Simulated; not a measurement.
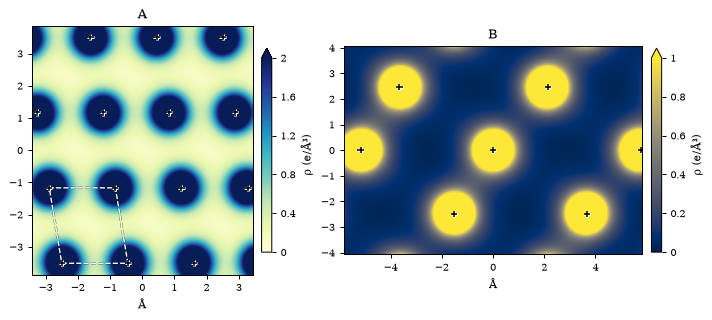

The valence electron density of 2 systems, each on a plane through atoms (crosses mark nuclei in the plane).

All numbers below come from DFT LDA, scalar-relativistic, plane waves, PAW.

System 1: N, the (110) plane of the conventional cell. Space group P-1; a cell that goes back to a database of computed crystals (as listed there, or changed since), not necessarily the ambient phase; computed pressure about −2 GPa in this cell; computed without spin polarisation.

System 2: Sb, the (110) plane of the conventional cell. Space group R-3m.

```yaml
crystal:
  lattice:
    - [4.29405, 0.00000, 0.00000]
    - [-2.14703, 3.71876, 0.00000]
    - [0.00000, 0.00000, 10.96984]
  atoms:
    - { symbol: Sb, position: [0.00000, 0.00000, 0.23582] }
    - { symbol: Sb, position: [0.66667, 0.33333, 0.56915] }
    - { symbol: Sb, position: [0.33333, 0.66667, 0.90248] }
    - { symbol: Sb, position: [0.66667, 0.33333, 0.09752] }
    - { symbol: Sb, position: [0.33333, 0.66667, 0.43085] }
    - { symbol: Sb, position: [0.00000, 0.00000, 0.76418] }
```

Match each panel to its system.

Answer. Panel A is system 1, N: the plane holds N. N–N (2.05 Å): ρ is about 0.47 e/Å³ halfway. Panel B is system 2, Sb: the plane holds Sb. Sb–Sb (2.91 Å): ρ at the midpoint is about 0.34 e/Å³.

Wall times: LDA single point, 14 s; LDA cell relaxation (2 atoms), 53 s. They ran on one thread of Arm Neoverse V2. Launch command: `dft run input.yaml --threads 1 --pin off --max-ram 2560MiB --backend cpu --events-out ev --progress --plain --runs-dir out`. The times give a sense of scale, and aren't a controlled comparison. The hosts were shared, and the program was a development build.
